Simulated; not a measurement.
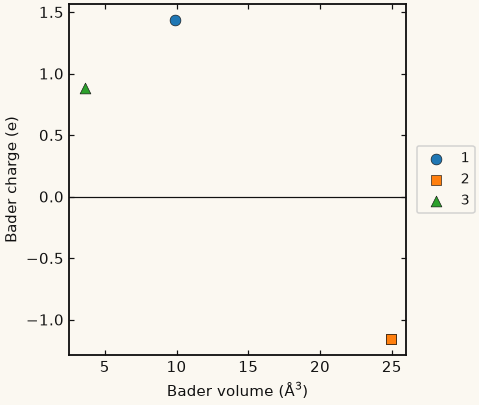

Bader charges of the atoms (positive: electrons lost), against the volumes of their basins.

The material is LiVS2, space group P-3m1, 4 atoms in the cell; a = 3.48 Å, b = 3.48 Å, c = 6.05 Å, α = 90.00°, β = 90.00°, γ = 120.00°.

Computed with an electronic-structure code: DFT PBE, scalar-relativistic, plane waves, PAW, spin-polarised, 15×15×8 k mesh.

**Which number is which element?**

1 is V; 2 is S; 3 is Li. The Bader charges are V +1.44 e, Li +0.88 e and S −1.16 e.

Cost: the run behind this (4 atoms in its input, 2 SCF iterations) took 1.7 min of wall time on one thread of Arm Neoverse V2. The host was shared with other jobs. The program was a development build.
